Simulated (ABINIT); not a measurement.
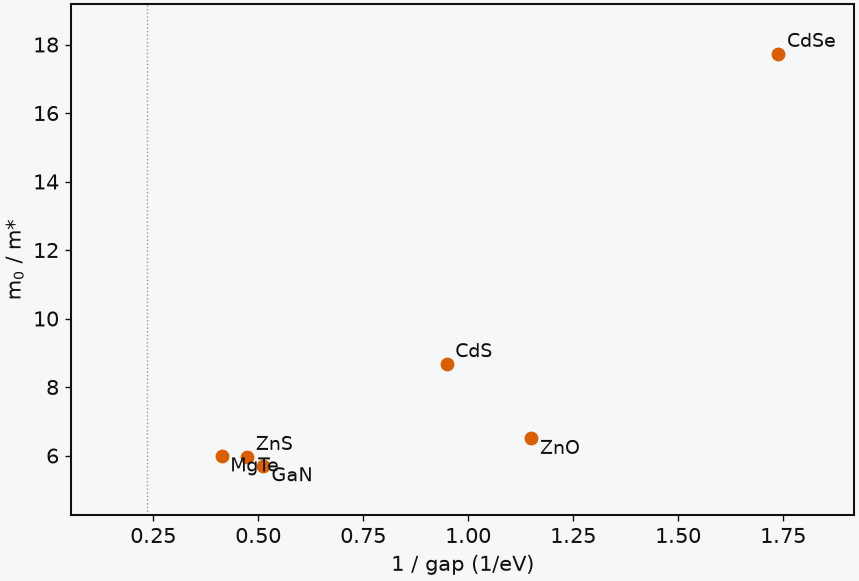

Inverse electron mass at the conduction-band bottom at Γ (harmonic mean of the principal masses, from density-functional perturbation theory in ABINIT) against the inverse direct gap on the same cell, functional and potentials, for wurtzite compounds. No spin polarisation, no spin-orbit coupling; potentials: PseudoDojo NC SR LDA v0.4 stringent, PseudoDojo NC SR LDA v0.4.1 standard, PseudoDojo NC SR PBE v0.4.1 standard and PseudoDojo NC SR PBEsol v0.4.1 standard.

| compound | functional | a (Å) | gap at Γ (eV) | m*/m0 |
| --- | --- | --- | --- | --- |
| CdSe | PBEsol | 4.300 | 0.575 | 0.056 |
| ZnO | PBE | 3.249 | 0.869 | 0.154 |
| CdS | PBEsol | 4.150 | 1.054 | 0.115 |
| GaN | LDA | 3.189 | 1.957 | 0.175 |
| ZnS | PBEsol | 3.811 | 2.110 | 0.168 |
| MgTe | PBEsol | 4.520 | 2.422 | 0.167 |

AlN (LDA, a = 3.113 Å) has a gap of 4.256 eV (dotted line). Estimate its electron mass.

The two-band k·p rule m0/m* = 1 + Ep/Eg turns each pair into an energy Ep: CdSe 9.6, ZnO 4.8, CdS 8.1, GaN 9.2, ZnS 10.5 and MgTe 12.1 eV, with a median of 9.4 eV. Ep varies from compound to compound, so the gap fixes the mass only roughly. With the median, m*/m0 = 1/(1 + 9.4/4.256) = 0.311. The run gives 0.309 (Ep = 9.5 eV), so the estimate is 1 % high.

This Ep is only what the two-band rule gives at this level of theory; tabulated Kane energies are larger. An understated gap makes such a mass too light. Spin-orbit coupling is left out, which matters for Te and Se. ZnO and GaN: the cell was built from a pattern and not relaxed, so its bond lengths can be off. The usual form of ZnS is zincblende, though both occur.

Run times: 14 timed runs behind this (inputs of 4 atoms) needed 23 s to 21 min of wall time each (median 3.8 min), on one thread of various AMD EPYC, Arm Neoverse and Intel Xeon processors. Of these: LDA single point (2 runs), 28 to 94 s each; PBE single point, 3.6 min; PBEsol single point (4 runs), 1.8 to 5.8 min each. Launch command: `abinit run.abi > log 2>&1`. The times give a sense of scale, and aren't a controlled comparison. The hosts were shared with other jobs.
